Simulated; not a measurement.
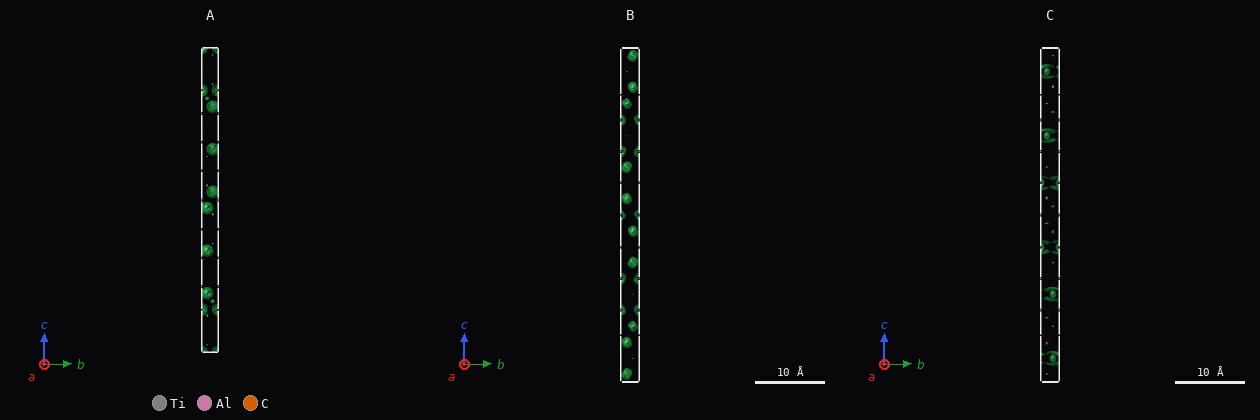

Ti5Al2C3: densities of the states in three energy windows, as isosurfaces (each at a level of its own) in the conventional cell.

Space group R-3m. The cell comes from a database of computed structures, not from a measurement.

Method: DFT PBE, scalar-relativistic, plane waves, PAW.

In a PAW calculation such maps are meaningful between the atoms, not at the nuclei.

```
Ti Al C
1.0
     3.07314    0.00000    0.00000
    -1.53657    2.66141    0.00000
     0.00000    0.00000   48.61882
Ti Al C
15 6 9
Direct
  0.66667 0.33333 0.83333
  0.00000 0.00000 0.50000
  0.33333 0.66667 0.16667
  0.00000 0.00000 0.78481
  0.66667 0.33333 0.11814
  0.33333 0.66667 0.45147
  0.00000 0.00000 0.69015
  0.66667 0.33333 0.02348
  0.33333 0.66667 0.35682
  0.66667 0.33333 0.64318
  0.33333 0.66667 0.97652
  0.00000 0.00000 0.30985
  0.66667 0.33333 0.54853
  0.33333 0.66667 0.88186
  0.00000 0.00000 0.21519
  0.66667 0.33333 0.92943
  0.00000 0.00000 0.59610
  0.33333 0.66667 0.26276
  0.66667 0.33333 0.73724
  0.00000 0.00000 0.40390
  0.33333 0.66667 0.07057
  0.00000 0.00000 0.86002
  0.66667 0.33333 0.19336
  0.33333 0.66667 0.52669
  0.66667 0.33333 0.47331
  0.33333 0.66667 0.80664
  0.00000 0.00000 0.13998
  0.66667 0.33333 0.33333
  0.33333 0.66667 0.66667
  0.00000 0.00000 0.00000
```

Question: The windows, about the Fermi level, are −11.8 to −9.4 eV, −7.8 to −5.2 eV and 0.0 to +1.2 eV. Which panel shows which?

Answer: Panel A: −11.8 to −9.4 eV, a separate group of bands, mainly C 2s (60 %), Ti 3d (15 %) and Ti 4s (15 %).
Panel B: 0.0 to +1.2 eV, the empty states just over the Fermi level, mainly Ti 3d (90 %).
Panel C: −7.8 to −5.2 eV, the lower third of the occupied valence band, mainly Al 3s (35 %), Al 3p (25 %) and Ti 4s (15 %).
The characters are Löwdin shares on a minimal set of atomic orbitals.

The run took 13 s on 2 threads of AMD EPYC 9R45 96-Core Processor (Zen 5), on a shared host, peak memory 1.2 GiB.
